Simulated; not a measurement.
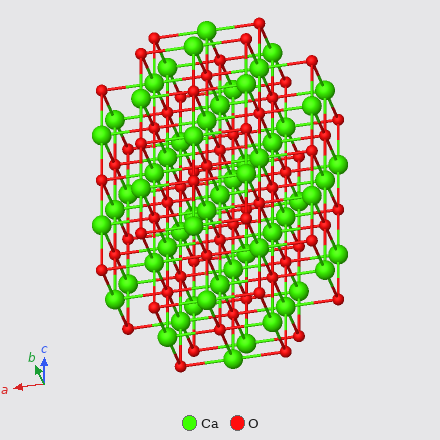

CaO (space group Fm-3m, No. 225). Coordinates: the end point of a relaxation with DFT PBE, scalar-relativistic, plane waves, PAW.

Bonds are taken as Ca–O below 2.7 Å; no other contact counts. Atoms with one bond or none are removed and atoms with two bonds are replaced by edges, until no such atom is left.

What kind of net remains, and which atoms are its nodes?

A uninodal 6-connected, three-periodic net: Ca and O are 6-connected nodes.

Which named net is it?

It is the pcu net, known from NaCl, ReO3 and the B-X framework of perovskite.

Is the net interpenetrated?

It is a single net, without interpenetration.

How many nodes does the smallest cycle have?

Four.

A run of the PBE cell relaxation behind this (2 atoms in its input) took 5.2 s of wall time on one thread of Arm Neoverse N1. The host was shared with other jobs. The program was a development build.
